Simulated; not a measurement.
Cell and atoms:

```
P W
1.0
     3.14958    0.00000    0.00000
     0.00000   11.13282    0.00000
     0.00000    0.00000    4.95411
P W
8 4
Direct
  0.50000 0.92990 0.11724
  0.00000 0.57010 0.61724
  0.50000 0.79699 0.79940
  0.00000 0.70301 0.29940
  0.00000 0.42990 0.11724
  0.50000 0.07010 0.61724
  0.00000 0.29699 0.79940
  0.50000 0.20301 0.29940
  0.50000 0.59312 0.00035
  0.00000 0.90688 0.50035
  0.00000 0.09312 0.00035
  0.50000 0.40688 0.50035
```

**Characterise the structure given above.**

The stoichiometry is P$_{2}$W. The atoms follow space group Cmc2_1 (No. 36); the Bravais lattice is base-centred orthorhombic. One cell contains 8 P, 4 W, 12 atoms in all. Around each W lie seven P at 2.47 to 2.48 Å. P takes two kinds of site: 4a with four W and one P (2.47 to 2.48 Å to W, 2.16 Å to P); 4a with three W and one P (2.48 Å to W, 2.16 Å to P). Some metal-metal contacts may not be counted. The bonds build a three-dimensional framework.

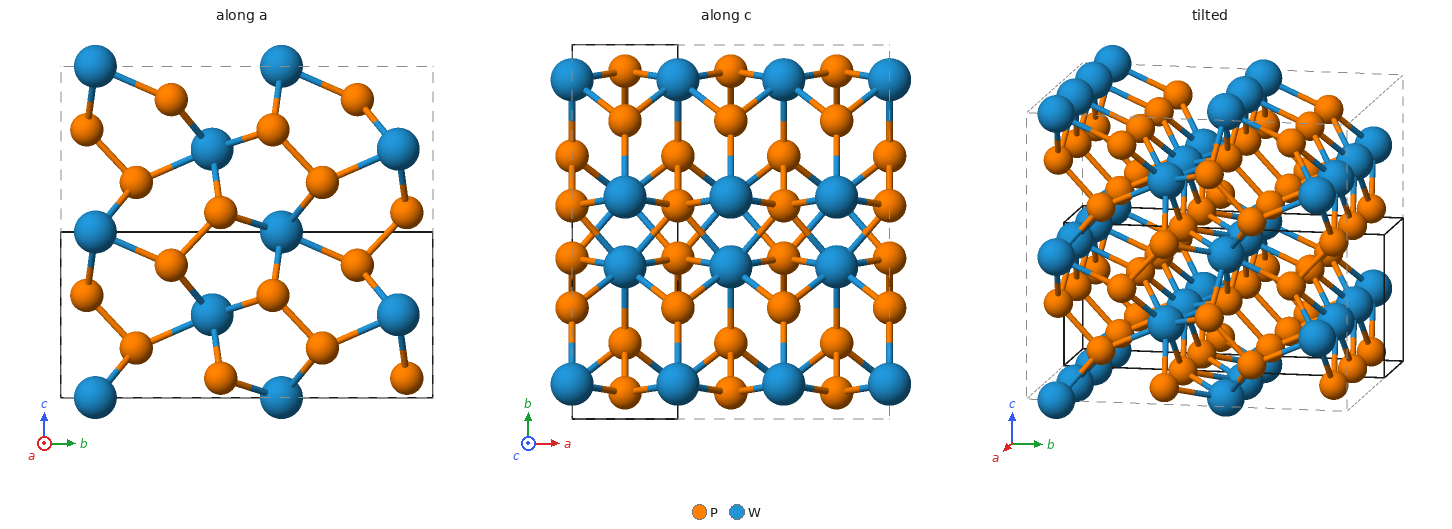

Ball-and-stick drawing of the structure, looking along the a axis, along the c axis and slightly off an axis. The picture spans 3×1×2 cells, one conventional unit cell being drawn with solid lines.

The structure was taken from a structure as deposited in the Crystallography Open Database. Earlier steps of the study may have refined or changed the cell and positions. An electronic-structure calculation with the program was run on it.

A run of the PBEsol single point behind this (6 atoms in its input) took 2.7 min on 2 threads of Intel Xeon Platinum 8488C (Sapphire Rapids), with a peak memory of 1.4 GiB. Launch command: `dft run input.yaml --threads 2 --pin off --max-ram 5120MiB --backend cpu --events-out ev --progress --plain --runs-dir out`. The host was shared, and the program was a development build.
